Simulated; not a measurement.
# Sn16CO31 (charge −1): single-point calculation (part 1 of 3)

- system: Sn16CO31 (defect cell, 48 atoms in the cell, total charge −1)
- method: DFT PBE, scalar-relativistic, plane waves, PAW, spin-polarised

The structure derives from a Materials Project entry.

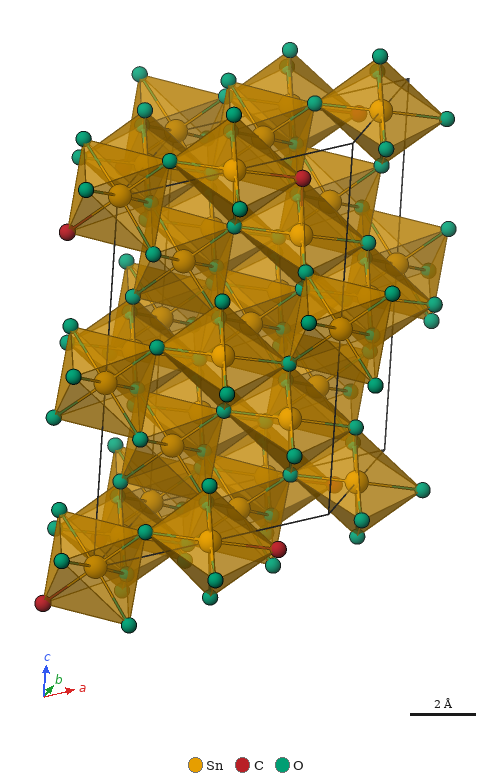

*The input geometry (polyhedral view of the cell of the calculation, seen slightly off an axis; polyhedra are completed across the faces of the cell). An atom can appear more than once, as a periodic image.*

## The input
```yaml
crystal:
  lattice:
    - [-4.788004, -4.866582, 3.240898]
    - [-4.788004, 4.866582, 3.240898]
    - [-9.576008, 0.0, -6.481796]
  atoms:
    - { symbol: Sn, position: [0.7459002974, 0.2546897092, 0.7452321332], spin: 0.2 }
    - { symbol: Sn, position: [0.0006725932, 0.5010056856, 0.4985250538] }
    - { symbol: Sn, position: [0.2498269984, 0.7506986804, 0.7488482223] }
    - { symbol: Sn, position: [0.2513639547, 0.7492118682, 0.2526726887] }
    - { symbol: Sn, position: [0.4958200161, 0.0021158057, 0.0004416717], spin: 0.2 }
    - { symbol: Sn, position: [0.4999187307, 0.0008323766, 0.4995113582] }
    - { symbol: Sn, position: [0.7504317487, 0.2500889589, 0.2503426746] }
    - { symbol: Sn, position: [0.0006803636, 0.5002994243, -0.0001211556] }
    - { symbol: Sn, position: [0.0098308628, -0.0026940041, 0.0028986555], spin: 0.2 }
    - { symbol: Sn, position: [0.2467515421, 0.2519050275, 0.7476596469] }
    - { symbol: Sn, position: [0.4978648559, 0.5043836606, 0.0004358893] }
    - { symbol: Sn, position: [0.4990188982, 0.5009977835, 0.4993683174] }
    - { symbol: Sn, position: [0.7487059873, 0.7504203612, 0.2501973982] }
    - { symbol: Sn, position: [0.7500211576, 0.7487668465, 0.7481890755] }
    - { symbol: Sn, position: [0.0004143694, -9.67422e-05, 0.4993468977] }
    - { symbol: Sn, position: [0.2496958755, 0.2517078323, 0.2503390415] }
    - { symbol: C, position: [0.7750909534, 0.0797792035, 0.9241753633], spin: 0.2 }
    - { symbol: O, position: [0.0192793466, 0.3339055874, 0.6706467781] }
    - { symbol: O, position: [0.2682628105, 0.5843100149, 0.9244763405] }
    - { symbol: O, position: [0.2689878868, 0.5798437589, 0.4249756575] }
    - { symbol: O, position: [0.5167200698, 0.827943737, 0.1769522767] }
    - { symbol: O, position: [0.5195579091, 0.8291899355, 0.6730068374] }
    - { symbol: O, position: [0.7684647576, 0.081104321, 0.4253550276] }
    - { symbol: O, position: [0.0194747541, 0.3283964863, 0.17398609] }
    - { symbol: O, position: [0.8293409378, 0.0172670793, 0.6739906548] }
    - { symbol: O, position: [0.0788014283, 0.2695294067, 0.4237349519] }
    - { symbol: O, position: [0.3287757295, 0.5211168629, 0.6730174307] }
    - { symbol: O, position: [0.3291092676, 0.5210357236, 0.1749957251] }
    - { symbol: O, position: [0.5819752246, 0.7708414882, 0.9230105322] }
    - { symbol: O, position: [0.5797391564, 0.7691509418, 0.4246629854] }
    - { symbol: O, position: [0.8327087857, 0.0171876263, 0.1781467723] }
    - { symbol: O, position: [0.0845113276, 0.2717824842, 0.9243132735] }
    - { symbol: O, position: [0.667148165, 0.4828462129, 0.8262070334] }
    - { symbol: O, position: [0.9206978302, 0.7311006724, 0.5743805782] }
    - { symbol: O, position: [0.1744358331, 0.9800940426, 0.8242932067] }
    - { symbol: O, position: [0.1701326664, 0.9822318964, 0.3253355707] }
    - { symbol: O, position: [0.4177598308, 0.2356481033, 0.0753916424] }
    - { symbol: O, position: [0.4199913017, 0.2326367078, 0.5735485912] }
    - { symbol: O, position: [0.6700540062, 0.4812543885, 0.325153723] }
    - { symbol: O, position: [0.9225362331, 0.7271827949, 0.0782000015] }
    - { symbol: O, position: [0.4737333555, 0.1735573338, 0.8224127619] }
    - { symbol: O, position: [0.7305652457, 0.4227426643, 0.573417356] }
    - { symbol: O, position: [0.9797422191, 0.6726744131, 0.8258167235] }
    - { symbol: O, position: [0.9817558479, 0.6709140124, 0.3254336377] }
    - { symbol: O, position: [0.2334346116, 0.9191799216, 0.0774709855] }
    - { symbol: O, position: [0.2307192066, 0.9218824976, 0.5748183478] }
    - { symbol: O, position: [0.4814555481, 0.170438063, 0.3247956171] }
    - { symbol: O, position: [0.7317385315, 0.4158657225, 0.0736607688] }
magnetization:
  spin_polarized: true
total_charge: -1
basis:
  ecutwfc: 420
  fft_grid_basis: typed
kpoints:
  mp_grid: { grid: [2, 2, 1] }
hamiltonian:
  xc: pbe
  pseudopotentials: { kind: paw }
scf:
  occupations: { method: gaussian, width: 0.05 }
output:
  forces: true
  stress: false
  eigenvalues: true
  bader: true
  write_density: true
  volumetric_format: npy
  populations: true
```

Run on 4 threads of Intel Xeon (Granite Rapids), 32 GiB of memory available, shared host.

Launch command:
```bash
dft run input.yaml --threads 4 --pin off --max-ram 10240MiB --backend cpu --events-out ev --progress --plain --runs-dir out
```

## Log
```
Engine: dft, x86_64-unknown-linux-gnu
Pseudopotentials: kind: paw
Pseudopotential: Sn, paw, valence charge 14, recommended cutoff 420 eV (normal), Sn.paw
Pseudopotential: C, paw, valence charge 4, recommended cutoff 420 eV (normal), C.paw
Pseudopotential: O, paw, valence charge 6, recommended cutoff 420 eV (normal), O.paw
Functional definition: PBE
  parameter kappa = 0.804
  parameter beta = 0.06672455060314922
  exchange = pbe_x(kappa = kappa, mu = beta*pi^2/3)
  correlation = pbe_c(beta = beta)
Crystal: 48 atoms, lattice volume = 604.135 Å³
Basis set: ecut = 420 eV, 11813 PW (Γ), exchange–correlation on 108×108×160 points (8 copies of the dense FFT grid, shifted against one another)
Bands: 256, of which v1, the nominal top of the filled ones, is band 208 counted from 1 (207 counted from 0)
Symmetry: 1 space group operations
Space group: P1 (ITA 1), of the structure as read, at distance tolerance 8.5e-5 Å
Magnetic group: BNS 1.1 (UNI 1), of the structure as read, at distance tolerance 8.5e-5 Å
k-points: 4
Non-local potential: Sn, projectors of the file, l = 0: 2, l = 1: 2, l = 2: 2, l = 3: 2
Non-local potential: C, projectors of the file, l = 0: 2, l = 1: 2, l = 2: 1
Non-local potential: O, projectors of the file, l = 0: 2, l = 1: 2, l = 2: 1
PAW form: soft (Blöchl's): semilocal exchange-correlation on the pseudo side does not see the compensation charge
PAW one-centre angular grid: Sn, 590 points (default); XC on 64 Gauss nodes
PAW one-centre angular grid: C, 110 points (default); XC on 64 Gauss nodes
PAW one-centre angular grid: O, 110 points (default); XC on 64 Gauss nodes
Initial density: superposition of atomic densities (chi_scale 0.1, normalization cell, long waves kept (reshape's long-wave potential 0.37 eV rms))
Starting moments: Σ|m| = 0.8 μB on 4 of 48 sites
Initial wavefunctions: pseudopotential atomic-orbital guess
Functional: x = pbe(κ = 0.804, μ = 0.2195149727645171), c = pbe(β = 0.06672455060314922)
SCF iter   1: F=—  HF=-114223.079690 eV  |F-HF|=—  |Δ(HF+E_count)|=         —  Δρ=4.50e-2 (↑4.23e-2 ↓4.50e-2)  dr2=6.40e1  dr2_m=9.11e-2  M=0.017 μB ∫|m|=0.093 μB  β_m=0.30  ethr=3.10e-3  ⟨swp⟩=5.2  Hψ=7856  notcnv=0  defer=126
preconditioner: auto → Resta (q_TF=auto, 2.563 Å⁻¹)  ε∞=3.5  [insulator: Δε(μ)=0.256 eV  Ē_g=19.517 eV  σ=0.050 eV  W_gap=0.68  n_scr=170 (ndim 8)  ℏωp=30.8 eV  f_vac=0.000  D(μ)=17.83/eV (n_scr^D=126)  ε∞_Penn≈3.5]
spin=Collinear: Resta preconditioning applied to the charge; magnetization (m = ρ↑ − ρ↓) channel mixes plain (no charge-response kernel on spin).
SCF iter   2: F=—  HF=-114214.610403 eV  |F-HF|=—  |Δ(HF+E_count)|=    8.47e0  Δρ=2.80e-2 (↑2.58e-2 ↓2.80e-2)  dr2=1.12e1  dr2_m=8.83e-2  M=0.492 μB ∫|m|=0.507 μB  β_m=0.30  ethr=3.10e-3  ⟨swp⟩=2.2  Hψ=3184  notcnv=0  defer=338
preconditioner: auto → Kerker (q_TF=auto, 2.563 Å⁻¹)  [metal: Δε(μ)=0.043 eV  Ē_g=19.452 eV  σ=0.050 eV  W_gap=0.45  n_scr=170 (ndim 8)  ℏωp=30.8 eV  f_vac=0.000  D(μ)=6.73/eV (n_scr^D=32)]
spin=Collinear: Kerker preconditioning applied to the charge; magnetization (m = ρ↑ − ρ↓) channel mixes plain (no charge-response kernel on spin).
SCF iter   3: F=—  HF=-114213.150767 eV  |F-HF|=—  |Δ(HF+E_count)|=    1.46e0  Δρ=1.89e-2 (↑1.72e-2 ↓1.89e-2)  dr2=4.62e0  dr2_m=4.80e-2  M=0.500 μB ∫|m|=0.520 μB  β_m=0.30  ethr=2.69e-3  ⟨swp⟩=2.0  Hψ=2408  notcnv=0  defer=334
SCF iter   4: F=—  HF=-114212.411564 eV  |F-HF|=—  |Δ(HF+E_count)|=   7.39e-1  Δρ=7.48e-3 (↑6.41e-3 ↓7.48e-3)  dr2=6.78e-1  dr2_m=2.97e-2  M=0.500 μB ∫|m|=0.531 μB  β_m=0.30  ethr=1.11e-3  ⟨swp⟩=2.6  Hψ=3585  notcnv=0  defer=334
SCF iter   5: F=—  HF=-114212.416633 eV  |F-HF|=—  |Δ(HF+E_count)|=   5.07e-3  Δρ=3.13e-3 (↑3.13e-3 ↓2.61e-3)  dr2=1.32e-1  dr2_m=2.10e-2  M=0.500 μB ∫|m|=0.537 μB  β_m=0.30  ethr=1.63e-4  ⟨swp⟩=2.0  Hψ=2646  notcnv=0  defer=334
SCF iter   6: F=—  HF=-114212.440756 eV  |F-HF|=—  |Δ(HF+E_count)|=   2.41e-2  Δρ=2.41e-3 (↑2.41e-3 ↓2.00e-3)  dr2=9.40e-2  dr2_m=1.21e-2  M=0.500 μB ∫|m|=0.544 μB  β_m=0.30  ethr=3.19e-5  ⟨swp⟩=2.0  Hψ=2365  notcnv=0  defer=334
SCF iter   7: F=—  HF=-114212.469316 eV  |F-HF|=—  |Δ(HF+E_count)|=   2.86e-2  Δρ=1.29e-3 (↑1.24e-3 ↓1.29e-3)  dr2=1.92e-2  dr2_m=7.17e-3  M=0.500 μB ∫|m|=0.551 μB  β_m=0.30  ethr=2.27e-5  ⟨swp⟩=2.0  Hψ=2540  notcnv=0  defer=334
Mixer restart at iter 7: flushing history
spin-set hold released at iteration 7 (site moments contracting): the magnetisation degrees of freedom join the quasi-Newton model from the next iteration; the mixer history was flushed
SCF iter   8: F=—  HF=-114212.474407 eV  |F-HF|=—  |Δ(HF+E_count)|=   5.09e-3  Δρ=9.75e-4 (↑9.75e-4 ↓9.57e-4)  dr2=1.52e-2  dr2_m=4.22e-3  M=0.500 μB ∫|m|=0.558 μB  β_m=0.65  ethr=4.62e-6  ⟨swp⟩=2.0  Hψ=2490  notcnv=0  defer=334
SCF iter   9: F=—  HF=-114212.482039 eV  |F-HF|=—  |Δ(HF+E_count)|=   7.63e-3  Δρ=2.27e-4 (↑2.27e-4 ↓1.89e-4)  dr2=7.38e-3  dr2_m=9.95e-5  M=0.500 μB ∫|m|=0.583 μB  β_m=0.77  ethr=3.66e-6  ⟨swp⟩=2.0  Hψ=2498  notcnv=0  defer=334
SCF iter  10: F=—  HF=-114212.481521 eV  |F-HF|=—  |Δ(HF+E_count)|=   5.19e-4  Δρ=1.36e-4 (↑1.36e-4 ↓1.36e-4)  dr2=3.85e-3  dr2_m=3.40e-5  M=0.500 μB ∫|m|=0.592 μB  β_m=0.89  ethr=1.78e-6  ⟨swp⟩=2.0  Hψ=2648  notcnv=0  defer=334
SCF iter  11: F=—  HF=-114212.481004 eV  |F-HF|=—  |Δ(HF+E_count)|=   5.17e-4  Δρ=1.69e-4 (↑1.56e-4 ↓1.69e-4)  dr2=1.48e-3  dr2_m=1.51e-5  M=0.500 μB ∫|m|=0.595 μB  β_m=0.80  ethr=9.28e-7  ⟨swp⟩=2.0  Hψ=2487  notcnv=0  defer=334
SCF iter  12: F=—  HF=-114212.480734 eV  |F-HF|=—  |Δ(HF+E_count)|=   2.70e-4  Δρ=7.17e-5 (↑7.17e-5 ↓6.16e-5)  dr2=3.02e-4  dr2_m=8.31e-6  M=0.500 μB ∫|m|=0.594 μB  β_m=0.90  ethr=3.56e-7  ⟨swp⟩=2.0  Hψ=2573  notcnv=0  defer=334
SCF iter  13: F=—  HF=-114212.480713 eV  |F-HF|=—  |Δ(HF+E_count)|=   2.09e-5  Δρ=4.74e-5 (↑4.74e-5 ↓4.67e-5)  dr2=9.37e-5  dr2_m=1.19e-6  M=0.500 μB ∫|m|=0.593 μB  β_m=0.85  ethr=7.28e-8  ⟨swp⟩=2.0  Hψ=2590  notcnv=0  defer=334
SCF iter  14: F=—  HF=-114212.480205 eV  |F-HF|=—  |Δ(HF+E_count)|=   5.08e-4  Δρ=2.45e-5 (↑2.45e-5 ↓2.18e-5)  dr2=2.35e-5  dr2_m=1.03e-6  M=0.500 μB ∫|m|=0.593 μB  β_m=0.92  ethr=2.26e-8  ⟨swp⟩=2.0  Hψ=2727  notcnv=0  defer=334
SCF iter  15: F=—  HF=-114212.480205 eV  |F-HF|=—  |Δ(HF+E_count)|=   4.79e-7  Δρ=1.19e-5 (↑1.08e-5 ↓1.19e-5)  dr2=3.84e-6  dr2_m=1.27e-7  M=0.500 μB ∫|m|=0.593 μB  β_m=0.89  ethr=5.67e-9  ⟨swp⟩=2.0  Hψ=2571  notcnv=0  defer=334
SCF iter  16: F=—  HF=-114212.480205 eV  |F-HF|=—  |Δ(HF+E_count)|=   2.01e-7  Δρ=7.55e-6 (↑7.55e-6 ↓7.22e-6)  dr2=1.68e-6  dr2_m=3.89e-8  M=0.500 μB ∫|m|=0.593 μB  β_m=0.81  ethr=9.26e-10  ⟨swp⟩=2.0  Hψ=2678  notcnv=0  defer=334
SCF iter  17: F=—  HF=-114212.480205 eV  |F-HF|=—  |Δ(HF+E_count)|=   1.94e-7  Δρ=2.85e-6 (↑2.85e-6 ↓2.78e-6)  dr2=4.48e-7  dr2_m=1.51e-8  M=0.500 μB ∫|m|=0.593 μB  β_m=0.90  ethr=4.05e-10  ⟨swp⟩=2.0  Hψ=2617  notcnv=0  defer=334
SCF iter  18: F=—  HF=-114212.480205 eV  |F-HF|=—  |Δ(HF+E_count)|=   1.89e-8  Δρ=1.53e-6 (↑1.53e-6 ↓1.44e-6)  dr2=1.16e-7  dr2_m=1.81e-9  M=0.500 μB ∫|m|=0.593 μB  β_m=0.90  ethr=1.08e-10  ⟨swp⟩=2.0  Hψ=2488  notcnv=0  defer=334
SCF iter  19: F=—  HF=-114212.480205 eV  |F-HF|=—  |Δ(HF+E_count)|=   1.20e-8  Δρ=9.29e-7 (↑9.29e-7 ↓9.18e-7)  dr2=2.56e-8  dr2_m=6.15e-10  M=0.500 μB ∫|m|=0.593 μB  β_m=0.87  ethr=2.41e-11  ⟨swp⟩=15.4  Hψ=10667  notcnv=0
SCF iter  20: F=-114212.480205 eV  HF=-114212.480205 eV  |F-HF|=2.37e-9  |Δ(HF+E_count)|=   1.51e-9  Δρ=4.52e-7 (↑4.30e-7 ↓4.52e-7)  dr2=4.80e-9  dr2_m=1.82e-10  M=0.500 μB ∫|m|=0.593 μB  ethr=6.16e-12  ⟨swp⟩=3.0  Hψ=4500  notcnv=0
SCF 1 converged in 20 iterations: F = -114212.480205 eV  dr2 = 4.80e-9
  greatest PAW one-centre occupation: 0.996 electrons in one spin orbital (limit 2), on the Sn atom at site 1 (counted from 0), in its partial waves of l = 2
```

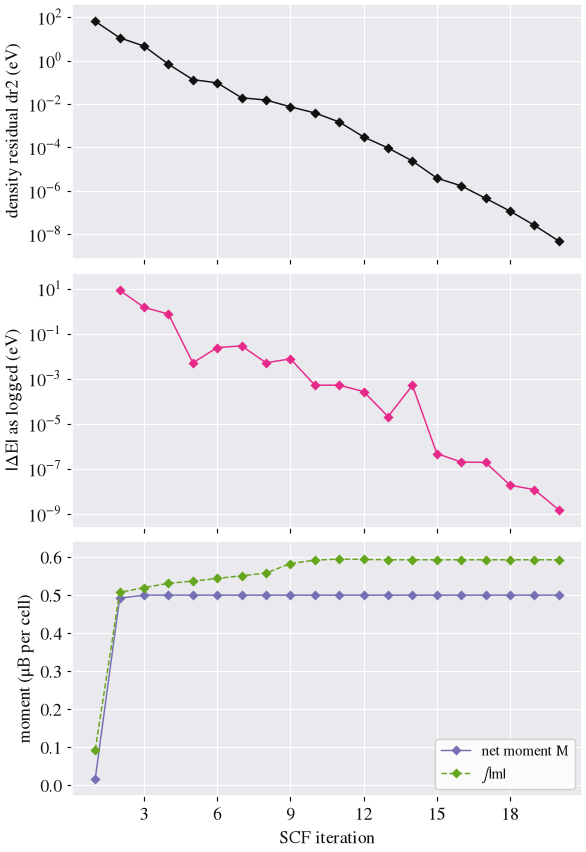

*Convergence of the self-consistent field: density residual dr2, size of the energy change and magnetic moment against the SCF iteration.*

The residual falls at every step. The net moment goes from 0.0 to 0.5 μB per cell.

```
SCF converged after 20 iterations
Magnetization: 0.5002 μB (207.7501 up, 207.2499 down)
Absolute magnetization: 0.5933 μB (∫|ρ↑−ρ↓|, with the PAW one-centre terms)
Spin contamination: 0.0164 ħ² per cell (⟨S²⟩ above its minimum at these occupations)
```

Timing: the run behind this (48 atoms in its input) took 1.7 min of wall time on 4 threads of Intel Xeon 6975P-C (Granite Rapids). The machine was shared, so the time is rough. The program was a development build.
